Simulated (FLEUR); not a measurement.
## Energy of MgS along an even scaling of the cell

System: MgS (F-43m, 2 atoms in the cell).
Method: Kohn-Sham DFT of a periodic cell, LDA, all-electron, no spin polarisation (FLEUR MaX-R8.1 (later development tree)).

The 5 runs differ only in the geometry, by an even scaling of the cell at fixed fractional positions. The structure derives from a Materials Project entry.

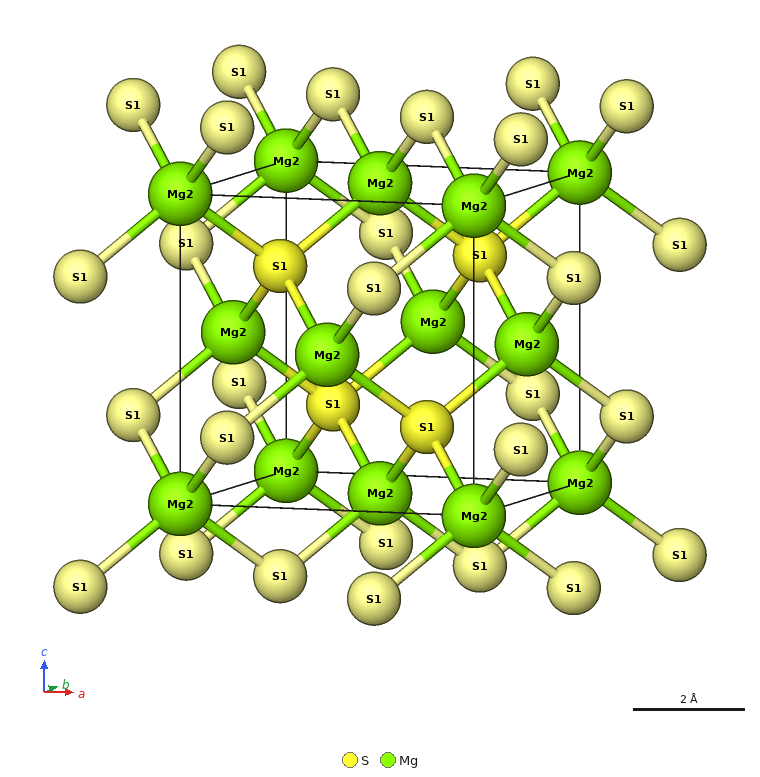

Figure 1. The structure of run 3 (ball-and-stick view of the cell 4 times as large as that of the calculation, set on its symmetry axes, seen slightly off an axis; neighbours outside the cell are drawn fainter; atoms are numbered from 1 in the order of the input).

### Input of run 3
```
<?xml version="1.0" encoding="UTF-8" standalone="no"?>
<fleurInput fleurInputVersion="0.39">
   <comment>
      MgS                                                                                                 
   </comment>
   <calculationSetup>
      <cutoffs Kmax="4.71" Gmax="14.6" GmaxXC="14.6" numbands="0"/>
      <scfLoop itmax="60" minDistance="0.00001" maxIterBroyd="15" imix="Anderson" alpha="0.05" precondParam="0.0" spinf="2.0" sdNocoIR="T"/>
      <coreElectrons ctail="T" frcor="F" kcrel="0" coretail_lmax="0"/>
      <xcFunctional name="vwn" relativisticCorrections="F"/>
      <magnetism jspins="1"/>
      <soc l_soc="F" theta="0.0" phi="0.0" spav="F"/>
      <expertModes spex="0" secvar="F"/>
      <geometryOptimization l_f="F" forcealpha="1.0" forcemix="BFGS" epsdisp="0.00001" epsforce="0.00001"/>
      <ldaU l_linMix="F" mixParam="0.05" spinf="1.0"/>
   </calculationSetup>
   <cell>
      <bzIntegration valenceElectrons="16.0" mode="hist" fermiSmearingEnergy="0.00183747">
         <kPointListSelection listName="default-1"/>
         <!-- k-points included here -->
         <xi:include xmlns:xi="http://www.w3.org/2001/XInclude" href="kpts.xml"> </xi:include>
      </bzIntegration>
      <!-- symmetry operations included here -->
      <xi:include xmlns:xi="http://www.w3.org/2001/XInclude" href="sym.xml"> </xi:include>
      <bulkLattice scale="1.0000000000">
         <bravaisMatrix>
            <row-1>    0.0000000000000000     5.3538209665659346     5.3538209665659346</row-1>
            <row-2>    5.3538209665659346     0.0000000000000000     5.3538209665659346</row-2>
            <row-3>    5.3538209665659346     5.3538209665659346     0.0000000000000000</row-3>
         </bravaisMatrix>
      </bulkLattice>
   </cell>
   <atomSpecies>
      <species name="Sulfur (S)" element="S" atomicNumber="16">
         <mtSphere radius="2.08" gridPoints="711" logIncrement="0.016"/>
         <atomicCutoffs lmax="9" lnonsphr="9"/>
         <electronConfig flipSpins="F">
            <coreConfig>(1s1/2) (2s1/2) (2p1/2) (2p3/2)</coreConfig>
            <valenceConfig>(3s1/2) (3p1/2) (3p3/2)</valenceConfig>
            <stateOccupation state="(3p1/2)" spinUp="0.666667" spinDown="0.666667"/>
            <stateOccupation state="(3p3/2)" spinUp="1.333333" spinDown="1.333333"/>
         </electronConfig>
         <energyParameters s="3" p="3" d="3" f="4"/>
         <lo type="SCLO" l="0" n="3" eDeriv="2"/>
         <lo type="SCLO" l="1" n="3" eDeriv="2"/>
         <lo type="SCLO" l="2" n="3" eDeriv="2"/>
         <lo type="SCLO" l="3" n="4" eDeriv="2"/>
      </species>
      <species name="Magnesium (Mg)" element="Mg" atomicNumber="12">
         <mtSphere radius="2.08" gridPoints="711" logIncrement="0.016"/>
         <atomicCutoffs lmax="9" lnonsphr="9"/>
         <electronConfig flipSpins="F">
            <coreConfig>(1s1/2)</coreConfig>
            <valenceConfig>(2s1/2) (2p1/2) (2p3/2) (3s1/2)</valenceConfig>
         </electronConfig>
         <energyParameters s="3" p="2" d="3" f="4"/>
         <lo type="SCLO" l="0" n="2" eDeriv="0"/>
         <lo type="HELO" l="1" n="3" eDeriv="0"/>
         <lo type="HELO" l="1" n="3" eDeriv="1"/>
         <lo type="SCLO" l="2" n="3" eDeriv="2"/>
         <lo type="SCLO" l="3" n="4" eDeriv="2"/>
      </species>
   </atomSpecies>
   <atomGroups>
      <atomGroup species="Sulfur (S)">
         <relPos label="                   1">1.000/4.000 1.000/4.000 1.000/4.000</relPos>
         <force calculate="T" relaxXYZ="TTT"/>
      </atomGroup>
      <atomGroup species="Magnesium (Mg)">
         <relPos label="                   2">.0000000000 .0000000000 .0000000000</relPos>
         <force calculate="T" relaxXYZ="TTT"/>
      </atomGroup>
   </atomGroups>
   <output dos="F" band="F" slice="F">
      <checks vchk="F" cdinf="F"/>
      <bandDOS minEnergy="-.5*Htr" maxEnergy="0.5*Htr" sigma="0.015" storeEVData="T"/>
      <vacuumDOS vacdos="F" integ="F" star="F" nstars="0" locx1="0.0" locy1="0.0" locx2="0.0" locy2="0.0" nstm="0" tworkf="0.0"/>
      <unfoldingBand unfoldBand="F" supercellX="1" supercellY="1" supercellZ="1"/>
      <plotting iplot="0" polar="F">
         <plot TwoD="T" vec1="  1.0  0.0  0.0" vec2="  0.0  1.0  0.0" vec3="  0.0  0.0  1.0" zero="  0.0  0.0  0.0" file="plot"/>
      </plotting>
      <chargeDensitySlicing numkpt="0" minEigenval="0.0" maxEigenval="0.0" nnne="0" pallst="F"/>
      <specialOutput eonly="F"/>
      <moessbauerParams electricFieldGradient="T" isomerShift="T" coreHyperfine="T" valenceHyperfine="T"/>
      <magneticCircularDichroism mcd="F" energyLo="-10.0" energyUp="0.0"/>
   </output>
  <!-- We include the file relax.xml here to enable relaxations (see documentation) -->
  <xi:include xmlns:xi="http://www.w3.org/2001/XInclude" href="relax.xml"> <xi:fallback/> </xi:include>
</fleurInput>
```

Command:
```bash
inpgen -f crystal.txt -profile fastHighL; fleur_MPI
```

Lattice vectors (Å) and fractional positions of run 3:
```
   0.000000    2.833120    2.833120
   2.833120    0.000000    2.833120
   2.833120    2.833120    0.000000
S   0.250000  0.250000  0.250000
Mg  0.000000  0.000000  0.000000
```

Run 2 has the same physical settings and fractional positions; its lattice vectors (Å) are:
```
   0.000000    2.794830    2.794830
   2.794830    0.000000    2.794830
   2.794830    2.794830    0.000000
```

### Results, with one run withheld

| run | volume per atom (Å³) | free energy per atom, from the lowest run given (meV) | gap on the mesh (eV) |
| --- | --- | --- | --- |
| 1 | 21.376 | 0.00 | 3.49 |
| 2 | 21.831 | ? | ? |
| 3 | 22.740 | 3.84 | 3.18 |
| 4 | 23.650 | 21.90 | 2.99 |
| 5 | 24.105 | 34.68 | 2.90 |

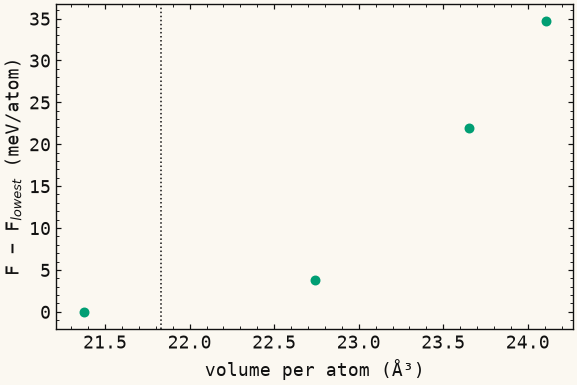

Figure 2. Free energy per atom of the runs given; the dotted line marks run 2.

Fit the runs given and predict run 2.

A quadratic polynomial in V^(−2/3) (the Birch–Murnaghan form), fitted to the 4 runs given, misses them by at most 0.01 meV per atom. With x = V^(−2/3) − 0.12391 Å⁻², it reads F = 6.6516 − 4537.3 x + 5.7647e+05 x² (meV per atom). At run 2 it gives −2.26 meV per atom, and the run itself gives −2.27. The fit has its minimum at 21.876 Å³ per atom, where V d²F/dV² gives 61.3 GPa: the bulk modulus at this level, since symmetry fixes the shape and the positions. The gap on the mesh goes, without turning, from 3.49 eV in run 1 to 2.90 eV in run 5; run 2 has 3.38 eV. These are gaps of this functional on this mesh, which can miss the band edges; they aren't the measured gap.

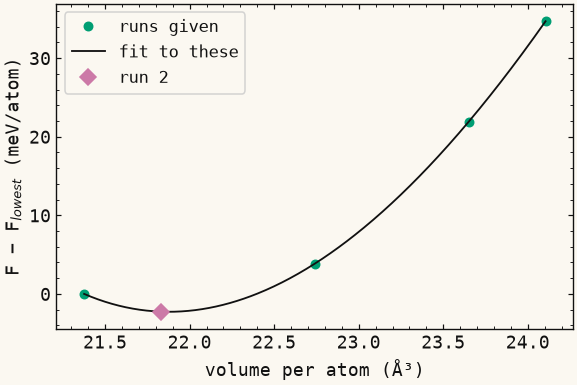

Figure 3. The fit and the withheld run.

### Output (run 2)
```
Welcome to FLEUR        (www.flapw.de)
      MaX-Release 8.1          (www.max-centre.eu)

 ========== k-point set info ==========
 Selected k-point list: default-1
 k-point list type: mesh
 8 x 8 x 8
 Number of k points: 29

 ------------Calculation Setup---------------------------
 Number of MPI-tasks      :            1
 Number of PE/node        :            1
 Number of OMP-threads    :            1
 Most efficient MPI parallelization for:
           1          29
 Additional eigenvalue parallelization possible
 Number of basis functions:          604
 Approximate size of matrices (H+S) per k-point:         0.011 GB
 --------------------------------------------------------

 Iteration:     1   Distance:       7.72364309 me/bohr^3

 Iteration:     2   Distance:       6.96104349 me/bohr^3

 Iteration:     3   Distance:       3.00609241 me/bohr^3

 Iteration:     4   Distance:       1.05451669 me/bohr^3

 Iteration:     5   Distance:       0.50456401 me/bohr^3

 Iteration:     6   Distance:       0.12497191 me/bohr^3

 Iteration:     7   Distance:       0.05282532 me/bohr^3

 Iteration:     8   Distance:       0.01338819 me/bohr^3

 Iteration:     9   Distance:       0.01045997 me/bohr^3

 Iteration:    10   Distance:       0.00077451 me/bohr^3

 Iteration:    11   Distance:       0.00014752 me/bohr^3

 Iteration:    12   Distance:       0.00005027 me/bohr^3

 Iteration:    13   Distance:       0.00000280 me/bohr^3

 ********************************************************************
 Run finished successfully
 Stop message:
   all done
 ********************************************************************
```

Run times: 5 timed runs behind this (LDA equation of state; inputs of 2 atoms) needed 3.2 to 5.9 min of wall time each (median 3.3 min), on one thread of Intel Xeon at 2.5 GHz (Skylake/Cascade Lake). The hosts were shared with other jobs, which can slow a run.
